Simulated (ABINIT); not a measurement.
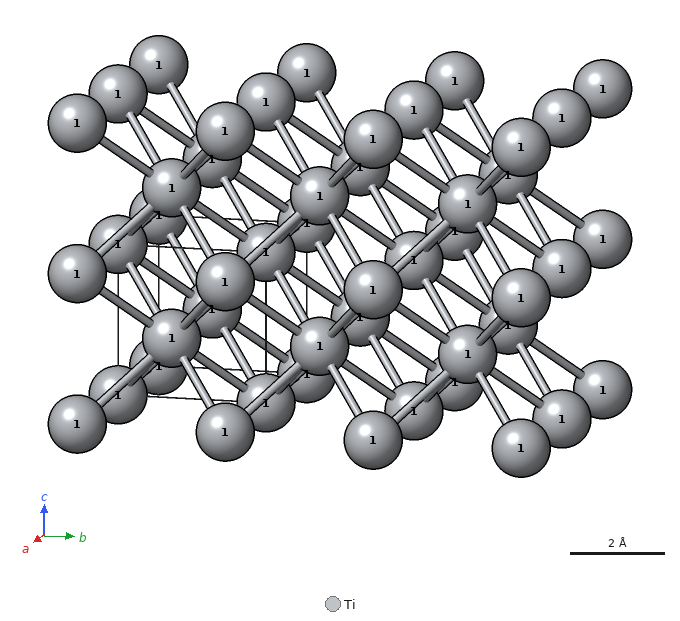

The structure as given in the input (ball-and-stick view of the cell 2 times as large as that of the calculation, set on its symmetry axes, repeated 2 × 3 × 2, seen slightly off an axis; atoms are numbered from 1 in the order of the input). An atom can appear more than once, as a periodic image.

# Geometry relaxation of Ti (part 1 of 2)

Ti (Im-3m, 1 atom in the cell), computed with Kohn-Sham DFT of a periodic cell, PBEsol, PseudoDojo NC SR PBEsol v0.4.1 standard, no spin polarisation (ABINIT 10.8.3).

The structure derives from an entry of the Crystallography Open Database.

**Log**
```
.Version 10.8.3 of ABINIT
 Symmetries : space group Im -3 m (#229); Bravais cI (body-center cubic)
================================================================================
 Values of the parameters that define the memory need of the present run
     intxc =       0    ionmov =       2      iscf =       7    lmnmax =       6
     lnmax =       6     mgfft =      36  mpssoang =       3    mqgrid =    3001
     natom =       1  nloc_mem =       1    nspden =       1   nspinor =       1
    nsppol =       1      nsym =      48    n1xccc =    2501    ntypat =       1
    occopt =       3   xclevel =       2
       mpw =        1974          nfft =       46656          nkpt =          29
================================================================================
================================================================================

--------------------------------------------------------------------------------
------------- Echo of variables that govern the present computation ------------
--------------------------------------------------------------------------------
 -outvars: echo values of preprocessed input variables --------
            acell      5.3711598245E+00  5.3711598245E+00  5.3711598245E+00 Bohr
              amu      4.78800000E+01
          chkprim           0
      chksymtnons           0
          dilatmx      1.08000000E+00
             ecut      4.20000000E+01 Hartree
           ecutsm      5.00000000E-01 Hartree
           ionmov           2
              ixc     -116133
         kptrlatt        8    0    0      0    8    0      0    0    8
          kptrlen      4.29692786E+01
            natom           1
            nband          10
            ngfft          36      36      36
             nkpt          29
            nstep          80
             nsym          48
            ntime          50
           ntypat           1
           occopt           3
          optcell           2
           prtden           0
        prtebands           0
           prteig           0
            prtwf           0
            rprim     -5.7735026920E-01  5.7735026920E-01  5.7735026920E-01
                       5.7735026920E-01 -5.7735026920E-01  5.7735026920E-01
                       5.7735026920E-01  5.7735026920E-01 -5.7735026920E-01
          spgroup         229
           tolmxf      2.00000000E-05
           tolsym      1.00000000E-06
           tolvrs      1.00000000E-12
           tsmear      1.83747000E-03 Hartree
            typat      1
            znucl       22.00000

================================================================================

 chkinp: Checking input parameters for consistency.

================================================================================
== DATASET  1 ==================================================================

--- !DatasetInfo
iteration_state: {dtset: 1, }
dimensions: {natom: 1, nkpt: 29, mband: 10, nsppol: 1, nspinor: 1, nspden: 1, mpw: 1974, }
cutoff_energies: {ecut:  42.0, pawecutdg:  -1.0, }
electrons: {nelect:   1.20000000E+01, charge:   0.00000000E+00, occopt:   3.00000000E+00, tsmear:   1.83747000E-03, }
meta: {optdriver: 0, ionmov: 2, optcell: 2, iscf: 7, paral_kgb: 0, }
...

 Real(R)+Recip(G) space primitive vectors, cartesian coordinates (Bohr,Bohr^-1):
 R(1)= -3.1010406  3.1010406  3.1010406  G(1)=  0.0000000  0.1612362  0.1612362
 R(2)=  3.1010406 -3.1010406  3.1010406  G(2)=  0.1612362  0.0000000  0.1612362
 R(3)=  3.1010406  3.1010406 -3.1010406  G(3)=  0.1612362  0.1612362  0.0000000
 Unit cell volume ucvol=  1.1928404E+02 bohr^3
 Angles (23,13,12)=  1.09471221E+02  1.09471221E+02  1.09471221E+02 degrees

 getcut: wavevector=  0.0000  0.0000  0.0000  ngfft=  36  36  36
         ecut(hartree)=     48.989   => boxcut(ratio)=   2.12726

--- Pseudopotential description ------------------------------------------------
- pspini: atom type   1  psp file is ./Ti.upf
  22.00000  12.00000  180301                  znucl, zion, pspdat
12 -116133 2 -1 1586                          pspcod,pspxc,lmax,lloc,mmax
     nproj     2     2     2

   1.77230422E+02                                ecore*ucvol(ha*bohr**3)
--------------------------------------------------------------------------------

================================================================================

=== [ionmov= 2] Broyden-Fletcher-Goldfarb-Shanno method (forces)
================================================================================

--- Iteration: ( 1/50) Internal Cycle: (1/1)
--------------------------------------------------------------------------------

---SELF-CONSISTENT-FIELD CONVERGENCE--------------------------------------------

--- !BeginCycle
iteration_state: {dtset: 1, itime: 1, icycle: 1, }
solver: {iscf: 7, nstep: 80, nline: 4, wfoptalg: 0, }
tolerances: {tolvrs: 1.00E-12, }
...

     iter   Etot(hartree)      deltaE(h)  residm     vres2
 ETOT  1  -59.251865821116    -5.925E+01 2.994E-01 7.616E+01
 ETOT  2  -59.283779078805    -3.191E-02 9.796E-02 7.204E+01
 ETOT  3  -59.296441234323    -1.266E-02 4.908E-03 1.875E-01
 ETOT  4  -59.296478037328    -3.680E-05 1.238E-03 1.365E-02
 ETOT  5  -59.296480319716    -2.282E-06 4.729E-04 7.444E-06
 ETOT  6  -59.296480324674    -4.958E-09 2.336E-04 1.221E-08
 ETOT  7  -59.296480324722    -4.847E-11 8.248E-05 2.682E-09
 ETOT  8  -59.296480324724    -1.677E-12 4.557E-05 9.098E-11
 ETOT  9  -59.296480324723     9.663E-13 1.676E-05 2.704E-13

 At SCF step    9       vres2   =  2.70E-13 < tolvrs=  1.00E-12 =>converged.

 Cartesian components of stress tensor (hartree/bohr^3)
  sigma(1 1)=  2.31345456E-04  sigma(3 2)=  0.00000000E+00
  sigma(2 2)=  2.31345456E-04  sigma(3 1)=  0.00000000E+00
  sigma(3 3)=  2.31345456E-04  sigma(2 1)=  0.00000000E+00

--- !ResultsGS
iteration_state: {dtset: 1, itime: 1, icycle: 1, }
comment   : Summary of ground state results
lattice_vectors:
- [ -3.1010406,   3.1010406,   3.1010406, ]
- [  3.1010406,  -3.1010406,   3.1010406, ]
- [  3.1010406,   3.1010406,  -3.1010406, ]
lattice_lengths: [   5.37116,    5.37116,    5.37116, ]
lattice_angles: [109.471, 109.471, 109.471, ] # degrees, (23, 13, 12)
lattice_volume:   1.1928404E+02
convergence: {deltae:  9.663E-13, res2:  2.704E-13, residm:  1.676E-05, diffor: null, }
etotal    :  -5.92964803E+01
entropy   :   0.00000000E+00
fermie    :   3.45070044E-01
cartesian_stress_tensor: # hartree/bohr^3
- [  2.31345456E-04,   0.00000000E+00,   0.00000000E+00, ]
- [  0.00000000E+00,   2.31345456E-04,   0.00000000E+00, ]
- [  0.00000000E+00,   0.00000000E+00,   2.31345456E-04, ]
pressure_GPa:  -6.8064E+00
xred      :
- [  0.0000E+00,   0.0000E+00,   0.0000E+00, Ti]
cartesian_forces: # hartree/bohr
- [ -0.00000000E+00,  -0.00000000E+00,  -0.00000000E+00, ]
force_length_stats: {min:   0.00000000E+00, max:   0.00000000E+00, mean:   0.00000000E+00, }
...

 Integrated electronic density in atomic spheres:
 ------------------------------------------------
 Atom  Sphere_radius  Integrated_density
    1        2.00000          9.53482427

---OUTPUT-----------------------------------------------------------------------

 Cartesian coordinates (xcart) [bohr]
  0.00000000000000E+00  0.00000000000000E+00  0.00000000000000E+00
 Reduced coordinates (xred)
  0.00000000000000E+00  0.00000000000000E+00  0.00000000000000E+00
 Cartesian forces (fcart) [Ha/bohr]; max,rms= 0.00000E+00 0.00000E+00 (free atoms)
 -0.00000000000000E+00 -0.00000000000000E+00 -0.00000000000000E+00
 Gradient of E wrt nuclear positions in reduced coordinates (gred)
 -0.00000000000000E+00 -0.00000000000000E+00 -0.00000000000000E+00
 Scale of Primitive Cell (acell) [bohr]
  5.37115982450000E+00  5.37115982450000E+00  5.37115982450000E+00
 Real space primitive translations (rprimd) [bohr]
 -3.10104057059130E+00  3.10104057059130E+00  3.10104057059130E+00
  3.10104057059130E+00 -3.10104057059130E+00  3.10104057059130E+00
  3.10104057059130E+00  3.10104057059130E+00 -3.10104057059130E+00
 Unitary Cell Volume (ucvol) [Bohr^3]=  1.19284038884778E+02
 Angles (23,13,12)= [degrees]
  1.09471220634491E+02  1.09471220634491E+02  1.09471220634491E+02
 Lengths [Bohr]
  5.37115982459651E+00  5.37115982459651E+00  5.37115982459651E+00
 Stress tensor in cartesian coordinates (strten) [Ha/bohr^3]
  2.31345455785011E-04  0.00000000000000E+00  0.00000000000000E+00
  0.00000000000000E+00  2.31345455785011E-04  0.00000000000000E+00
  0.00000000000000E+00  0.00000000000000E+00  2.31345455785010E-04
 Total energy (etotal) [Ha]= -5.92964803247230E+01

--- Iteration: ( 2/50) Internal Cycle: (1/1)
--------------------------------------------------------------------------------

---SELF-CONSISTENT-FIELD CONVERGENCE--------------------------------------------

--- !BeginCycle
iteration_state: {dtset: 1, itime: 2, icycle: 1, }
solver: {iscf: 7, nstep: 80, nline: 4, wfoptalg: 0, }
tolerances: {tolvrs: 1.00E-12, }
...

     iter   Etot(hartree)      deltaE(h)  residm     vres2
 ETOT  1  -59.289538311172    -5.929E+01 8.829E-04 4.592E+01
 ETOT  2  -59.291945772088    -2.407E-03 2.569E-05 2.906E+01
 ETOT  3  -59.296964034153    -5.018E-03 2.078E-04 1.724E-02
 ETOT  4  -59.296968626074    -4.592E-06 5.928E-06 1.170E-04
 ETOT  5  -59.296968646700    -2.063E-08 2.827E-07 7.463E-07
 ETOT  6  -59.296968646945    -2.452E-10 1.535E-07 1.450E-08
 ETOT  7  -59.296968646952    -6.814E-12 6.106E-08 3.811E-11
 ETOT  8  -59.296968646953    -1.293E-12 3.343E-08 7.799E-14

 At SCF step    8       vres2   =  7.80E-14 < tolvrs=  1.00E-12 =>converged.

 Cartesian components of stress tensor (hartree/bohr^3)
  sigma(1 1)=  1.63478943E-04  sigma(3 2)=  0.00000000E+00
  sigma(2 2)=  1.63478943E-04  sigma(3 1)=  0.00000000E+00
  sigma(3 3)=  1.63478943E-04  sigma(2 1)=  0.00000000E+00

--- !ResultsGS
iteration_state: {dtset: 1, itime: 2, icycle: 1, }
comment   : Summary of ground state results
lattice_vectors:
- [ -3.0795182,   3.0795182,   3.0795182, ]
- [  3.0795182,  -3.0795182,   3.0795182, ]
- [  3.0795182,   3.0795182,  -3.0795182, ]
lattice_lengths: [   5.33388,    5.33388,    5.33388, ]
lattice_angles: [109.471, 109.471, 109.471, ] # degrees, (23, 13, 12)
lattice_volume:   1.1681761E+02
convergence: {deltae: -1.293E-12, res2:  7.799E-14, residm:  3.343E-08, diffor: null, }
etotal    :  -5.92969686E+01
entropy   :   0.00000000E+00
fermie    :   3.54131041E-01
cartesian_stress_tensor: # hartree/bohr^3
- [  1.63478943E-04,   0.00000000E+00,   0.00000000E+00, ]
- [  0.00000000E+00,   1.63478943E-04,   0.00000000E+00, ]
- [  0.00000000E+00,   0.00000000E+00,   1.63478943E-04, ]
pressure_GPa:  -4.8097E+00
xred      :
- [  0.0000E+00,   0.0000E+00,   0.0000E+00, Ti]
cartesian_forces: # hartree/bohr
- [ -0.00000000E+00,  -0.00000000E+00,  -0.00000000E+00, ]
force_length_stats: {min:   0.00000000E+00, max:   0.00000000E+00, mean:   0.00000000E+00, }
...

 Integrated electronic density in atomic spheres:
 ------------------------------------------------
 Atom  Sphere_radius  Integrated_density
    1        2.00000          9.52205120

---OUTPUT-----------------------------------------------------------------------

 Cartesian coordinates (xcart) [bohr]
  0.00000000000000E+00  0.00000000000000E+00  0.00000000000000E+00
 Reduced coordinates (xred)
  0.00000000000000E+00  0.00000000000000E+00  0.00000000000000E+00
 Cartesian forces (fcart) [Ha/bohr]; max,rms= 0.00000E+00 0.00000E+00 (free atoms)
 -0.00000000000000E+00 -0.00000000000000E+00 -0.00000000000000E+00
 Gradient of E wrt nuclear positions in reduced coordinates (gred)
 -0.00000000000000E+00 -0.00000000000000E+00 -0.00000000000000E+00
 Scale of Primitive Cell (acell) [bohr]
  5.33388202206505E+00  5.33388202206505E+00  5.33388202206505E+00
 Real space primitive translations (rprimd) [bohr]
 -3.07951822126496E+00  3.07951822126496E+00  3.07951822126496E+00
  3.07951822126496E+00 -3.07951822126496E+00  3.07951822126496E+00
  3.07951822126496E+00  3.07951822126496E+00 -3.07951822126496E+00
 Unitary Cell Volume (ucvol) [Bohr^3]=  1.16817612428861E+02
 Angles (23,13,12)= [degrees]
  1.09471220634491E+02  1.09471220634491E+02  1.09471220634491E+02
 Lengths [Bohr]
  5.33388202206505E+00  5.33388202206505E+00  5.33388202206505E+00
 Stress tensor in cartesian coordinates (strten) [Ha/bohr^3]
  1.63478943136711E-04  0.00000000000000E+00  0.00000000000000E+00
  0.00000000000000E+00  1.63478943136711E-04  0.00000000000000E+00
  0.00000000000000E+00  0.00000000000000E+00  1.63478943136713E-04
 Total energy (etotal) [Ha]= -5.92969686469528E+01

 Difference of energy with previous step (new-old):
           Absolute (Ha)=-4.88322E-04
           Relative     =-8.23523E-06

--- Iteration: ( 3/50) Internal Cycle: (1/1)
--------------------------------------------------------------------------------

---SELF-CONSISTENT-FIELD CONVERGENCE--------------------------------------------

--- !BeginCycle
iteration_state: {dtset: 1, itime: 3, icycle: 1, }
solver: {iscf: 7, nstep: 80, nline: 4, wfoptalg: 0, }
tolerances: {tolvrs: 1.00E-12, }
...

     iter   Etot(hartree)      deltaE(h)  residm     vres2
 ETOT  1  -59.261086859541    -5.926E+01 4.962E-05 2.267E+02
 ETOT  2  -59.274937074732    -1.385E-02 1.007E-04 1.365E+02
 ETOT  3  -59.297384906961    -2.245E-02 8.988E-04 2.127E-02
 ETOT  4  -59.297397269297    -1.236E-05 3.362E-05 5.862E-04
 ETOT  5  -59.297397336973    -6.768E-08 1.052E-06 7.370E-05
 ETOT  6  -59.297397349338    -1.236E-08 4.364E-08 4.062E-07
 ETOT  7  -59.297397349411    -7.363E-11 5.555E-09 4.857E-10
 ETOT  8  -59.297397349414    -2.807E-12 1.133E-09 1.047E-11
 ETOT  9  -59.297397349414    -1.350E-13 2.469E-10 1.320E-13

 At SCF step    9       vres2   =  1.32E-13 < tolvrs=  1.00E-12 =>converged.

 Cartesian components of stress tensor (hartree/bohr^3)
  sigma(1 1)= -1.14651578E-05  sigma(3 2)=  0.00000000E+00
  sigma(2 2)= -1.14651578E-05  sigma(3 1)=  0.00000000E+00
  sigma(3 3)= -1.14651578E-05  sigma(2 1)=  0.00000000E+00
```

Command: `abinit run.abi > log 2>&1`.
